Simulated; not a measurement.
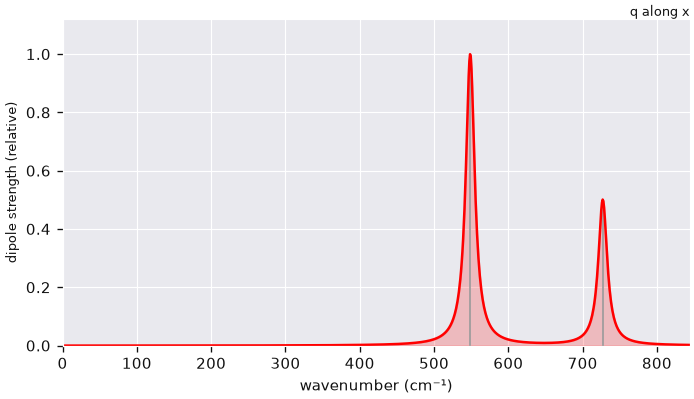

The figure shows the polar optical modes, transverse and longitudinal, approaching the zone centre along x. Lines are broadened by Lorentzians of 14 cm⁻¹ full width; the spectrum is scaled to its strongest line.

Calculation: optical phonons of an insulator on the approach to the zone centre along x, y and z with the field of polar modes, imaginary frequencies are negative; plane waves with PAW datasets. Level: LDA, no spin polarisation.

Q: For which of these solids was it computed?
A. ZnS, F-43m (No. 216), 18.4 Å³/atom
B. GaAs, F-43m (No. 216), 22.0 Å³/atom
C. CO₂, I-42d (No. 122), 7.4 Å³/atom
D. GaN, F-43m (No. 216), 11.1 Å³/atom

A: D, GaN: strongest line at 548.7, highest clear line at 727.1 cm⁻¹. The others give: CO₂, strongest line at 923.1, highest clear line at 1285.6 cm⁻¹; ZnS, strongest line at 296.8, highest clear line at 352.1 cm⁻¹; GaAs, strongest line at 268.7, highest clear line at 285.7 cm⁻¹.

For GaAs, limits of the calculation: a crossing between the sampled k points may be missed; response not fully shown to be converged on the k mesh.

For GaN, limits of the calculation: response not fully shown to be converged on the k mesh.

Cost: 4 timed runs behind this (LDA phonon) needed 64 s to 12 min of wall time each, on 1 to 2 threads of various AMD EPYC and Intel Xeon processors. Launch command of the longest: `dft run input.yaml --threads 2 --pin off --max-ram 6144MiB --backend cpu --events-out ev --progress --plain --runs-dir out`. The hosts were shared with other jobs. The program was a development build.
